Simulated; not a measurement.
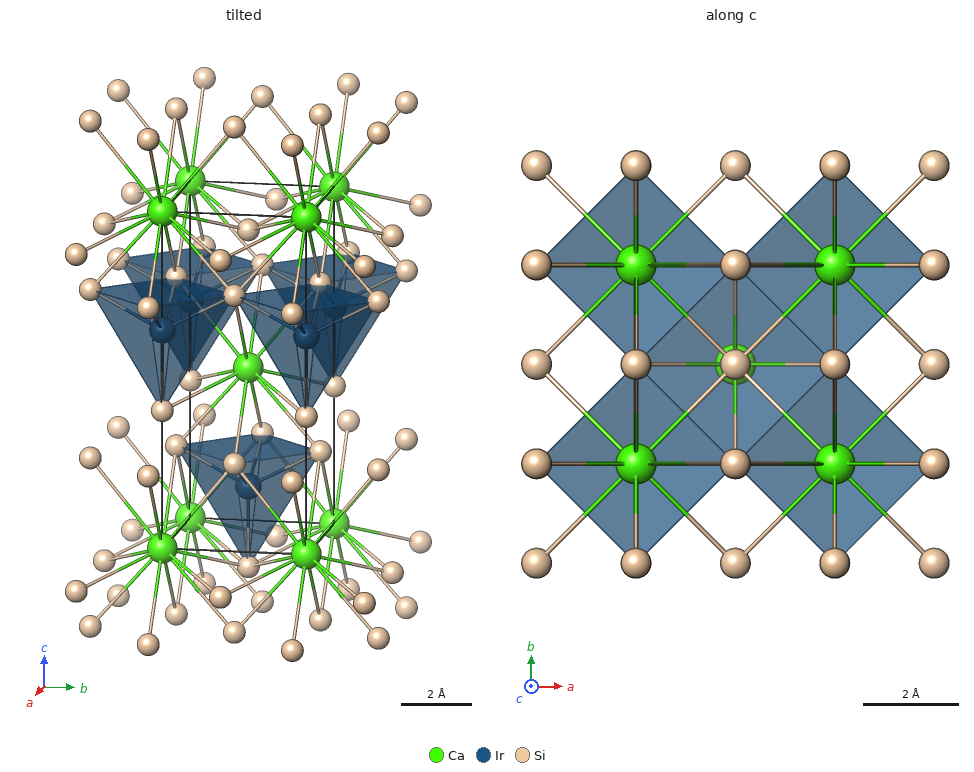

Shown here is a polyhedral view of the crystal, taken slightly off an axis and along the c axis. The wireframe shows the conventional unit cell. Some atoms of the next cells are drawn as well.

CaSi3Ir, space group I4mm (No. 107), a = 4.216 Å, b = 4.216 Å, c = 9.902 Å, α = 90.00°, β = 90.00°, γ = 90.00°. The cell started as a structure listed in the Materials Project. Earlier steps of the study, as a rule a relaxation of our own, may have changed the cell and positions, so they can lie some per cent off the listed ones. It went into a calculation with the program.

This one geometry was computed with an electronic-structure code (DFT, plane waves, PAW) at four levels of theory: r2SCAN, PBEsol, PBE with spin-orbit coupling and LDA.

Which level gives the highest pressure at this volume, and what does that say about its equilibrium volume?

Answer. Highest: PBE with spin-orbit coupling (-0.1 GPa), which points to the largest equilibrium volume. Lowest, with the smallest volume: LDA (-6.0 GPa). Levels within 0.5 GPa of each other can't be told apart.

How does the band gap change with the level of theory?

Answer. All levels give a metal.

Collect the results in a table.

Answer.
| level | cutoff (eV) | k-mesh of the run's cell | gap (eV) | pressure (GPa) |
| --- | --- | --- | --- | --- |
| r2SCAN | 500 | 10×10×10 | metal | -2.1 |
| PBEsol | 420 | 10×10×10 | metal | -3.4 |
| PBE with spin-orbit coupling | 420 | 10×10×10 | metal | -0.1 |
| LDA | 420 | 10×10×10 | metal | -6.0 |

Gaps are taken on the k-mesh, the band path or extra points of each run.

Wall-clock times with 5 atoms in the input: PBEsol single point, 7.3 s; r2SCAN single point, 13 s; PBE single point with spin-orbit coupling, 48 s. They ran on 4 threads of Arm Neoverse V2. Launch command: `dft run input.yaml --threads 4 --pin off --max-ram 7168MiB --backend cpu --events-out ev --progress --plain --runs-dir out`. This isn't a like-for-like benchmark. The hosts were shared with other jobs. The program was a development build.
